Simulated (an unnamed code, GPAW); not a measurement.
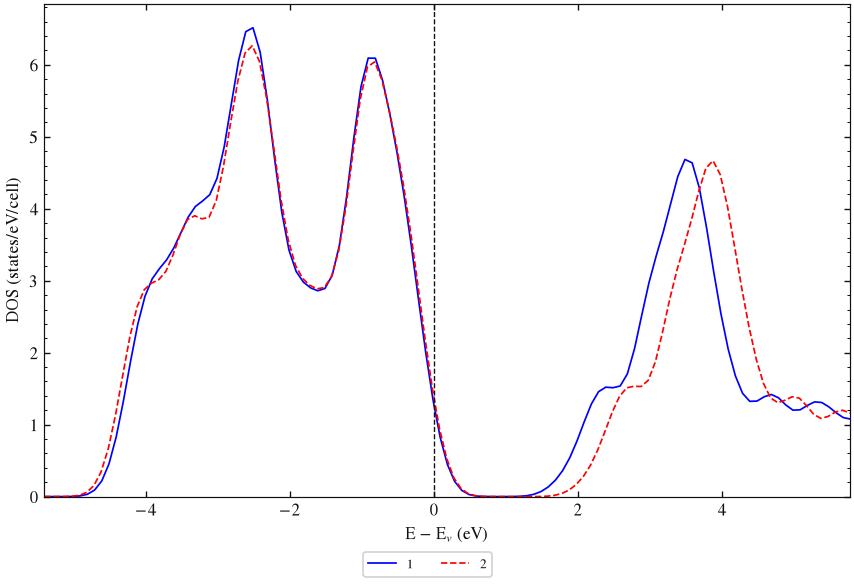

Total densities of states of cubic perovskite-type BaTiO$_{3}$, space group Pm-3m, 5 atoms in the cell (cubic a = 4.006 Å), by two methods on the same cell. The DOS curves are built from the levels of the k mesh with Gaussians 0.55 eV wide, which also blur the band edges; ripples of that width can come from the mesh. Each is counted from its own valence-band top.

Which curve is which? The methods: r2SCAN (unnamed code), PBE (GPAW).

1 is PBE (GPAW); 2 is r2SCAN (unnamed code). PBE (GPAW) gives a gap of 1.78 eV and r2SCAN (unnamed code) gives a gap of 2.15 eV.

Settings. PBE (GPAW): GPAW PAW data sets (gpaw-data 1.2.1), no spin polarisation, no spin-orbit coupling, 7×7×7 k mesh, 800 eV cutoff, Fermi-Dirac smearing of 0.05 eV (GPAW 26.7.0). r2SCAN (unnamed code): unnamed-code PAW, no spin polarisation, no spin-orbit coupling, 7×7×7 k mesh, 500 eV cutoff, Fermi-Dirac smearing of 0.05 eV (unnamed code).

Gaps are the smallest over all k points computed. The two runs differ in program as well. LDA, GGA and most meta-GGA functionals understate gaps. BaTiO3 is cubic only at high temperature; at room temperature it is distorted. r2SCAN (unnamed code): the k mesh misses the band edges, so the gap on the mesh is wider than the one along the path. r2SCAN (unnamed code): the PAW data sets were made with another functional.

Wall-clock with 5 atoms in the input: r2SCAN band structure in the unnamed code, 7.9 s on 2 threads, on Arm Neoverse V1. Time covers all that its run computed. The hosts were shared with other jobs. The unnamed code was a development build.
